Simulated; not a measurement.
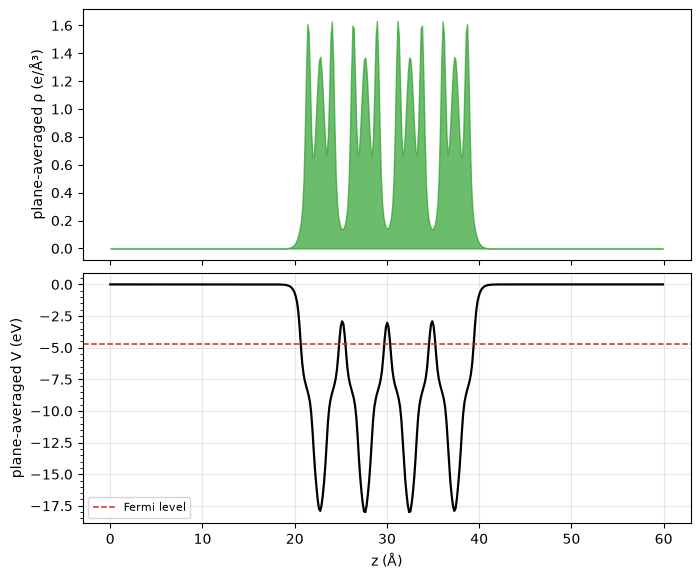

*PtSe2 (slab). Plane average of the electrostatic potential energy of an electron and of the valence electron density across the slab.*

Method: DFT PBE+D3(BJ), scalar-relativistic, plane waves, PAW.

How far below the vacuum level is the Fermi level?

Answer. The potential is flat in the vacuum, 4.71 eV above the Fermi level; this is the work function, the same on both faces.

How thick is the slab, and how wide the vacuum?

Answer. The outermost nuclei are 17.2 Å apart, in 12 atomic planes; the rest of the cell's height, 42.8 Å, is vacuum.

Cost: the run behind this (12 atoms in its input) needed 12 s of wall time on 8 threads of AMD EPYC 9R45 (Zen 5), with a peak memory of 4 GiB. The host was shared with other jobs. The program was a development build.
